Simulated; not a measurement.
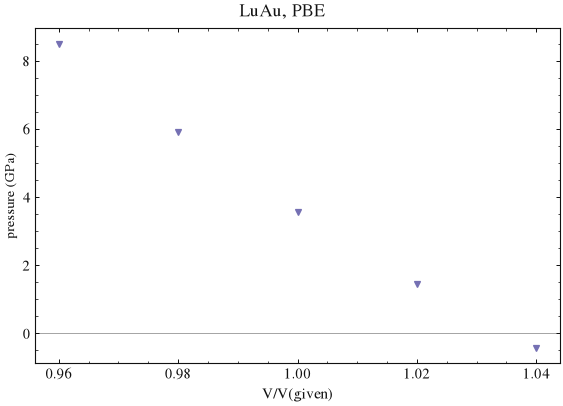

Figure. Pressure against V/V(given) for LuAu, space group Pm-3m (No. 221).

V(given) is 21.35 Å³/atom.

The pressure falls from 8.501 GPa at V/V(given) 0.96 to −0.427 GPa at 1.04, and changes sign near 1.04. The volume at zero pressure from a fit of the pressures is 22.1 Å³/atom. The bulk modulus from that fit is 93.9 GPa.

Computed with an electronic-structure code: periodic Kohn-Sham DFT of a crystal at fixed atoms, scaled to the stated factor times the given cell; pressure positive in compression. Level: PBE, no spin-orbit coupling.

method frozen-core PAW; relativity scalar; k mesh 10×10×10; occupations Fermi–Dirac; smearing width 0.08 eV; wave cutoff 420 eV; PAW set soft_2.

Starting cell:
```
CELL_PARAMETERS angstrom
3.49550 0.00000 0.00000
0.00000 3.49550 0.00000
0.00000 0.00000 3.49550
ATOMIC_POSITIONS crystal
Lu 0.50000 0.50000 0.50000
Au 0.00000 0.00000 0.00000
```

Keep in mind: no spin-orbit coupling on heavy atoms.

Time and hardware: 5 timed runs behind this (inputs of 2 atoms) took 6.3 to 16 s of wall time each (median 6.5 s), on one thread (processor not recorded). The program was a development build.
